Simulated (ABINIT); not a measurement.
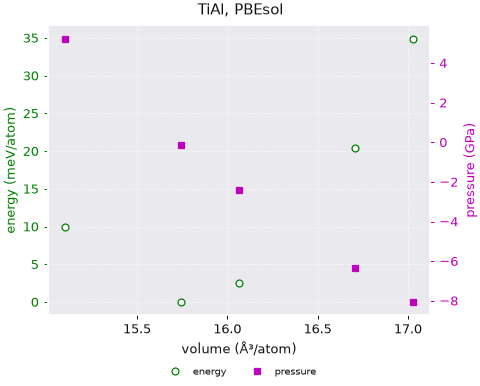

Plotted: energy and pressure against volume for TiAl, space group Pm-3m (No. 221).

Structure:
```
Ti Al
1.0
     3.17906    0.00000    0.00000
     0.00000    3.17906    0.00000
     0.00000    0.00000    3.17906
Ti Al
1 1
Direct
  0.00000 0.00000 0.00000
  0.50000 0.50000 0.50000
```

How it was computed, with ABINIT 10.8.3: plane-wave DFT, no spin polarisation; energies at scaled volumes of the given cell, shape and fractions fixed, counted from the fit's minimum, third-order Birch-Murnaghan fit. Level: PBEsol.

```tsv
setting	value
k mesh	8×8×8
occupations	Fermi–Dirac
smearing width	0.05 eV
potentials	PseudoDojo NC SR PBEsol v0.4.1 standard
wave cutoff	1143 eV
```

The points at volume 15.42 Å³/atom and 16.39 Å³/atom are left out of the plot. What values does the calculation give there?

| volume (Å³/atom) | energy (meV/atom) | pressure (GPa) |
| --- | --- | --- |
| 15.42 | 2.28 | 2.42 |
| 16.39 | 9.52 | −4.49 |

Keep in mind: pressures at fixed basis lie under the slope of the energies.

Run time: the PBEsol equation of state behind this (2 atoms in its input) took 2.9 min (wall time) on one thread of Arm Neoverse V2. Launch command: `abinit run.abi > log 2>&1`. The host was shared with other jobs, which can slow a run.
